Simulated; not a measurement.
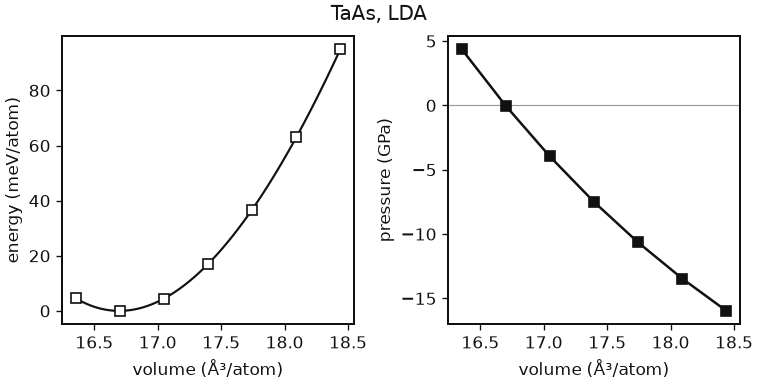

Computed with an electronic-structure code: all-electron LAPW DFT, no spin polarisation; energies at scaled volumes of the given cell, shape and fractions fixed, counted from the fit's minimum, third-order Birch-Murnaghan fit. Level: LDA.

k mesh 11×11×11; occupations Fermi–Dirac; smearing width 0.05 eV; potentials all electron LAPW, scalar relativistic; program settings basis error eV/atom 0.002.

Cell as given: a = 6.353 Å, b = 6.353 Å, c = 6.353 Å, α = 148.55°, β = 148.55°, γ = 45.07°; 4 atoms.

Figure. Energy and pressure against volume for TaAs, space group I4_1md (No. 109).

A third-order Birch–Murnaghan fit gives V0 = 16.70 Å³/atom, B0 = 200 GPa and B′ = 4.4. The energy is 4.61 meV/atom at volume 16.35 Å³/atom and 95.04 meV/atom at 18.44 Å³/atom; the lowest computed point is at volume 16.70 Å³/atom (0.00 meV/atom), and no other minimum shows. The pressure falls from 4.38 GPa at volume 16.35 Å³/atom to −15.97 GPa at 18.44 Å³/atom, and changes sign near 16.70 Å³/atom.

Keep in mind: the atomic fractions, and in a volume scan the shape, are frozen while scaling, which makes layered, chain and framework solids too stiff.

A run of the LDA equation of state behind this (4 atoms in its input) took 18 min (wall time) on 2 threads of AMD EPYC 7R13 (Zen 3). The host was shared with other jobs. The program was a development build.
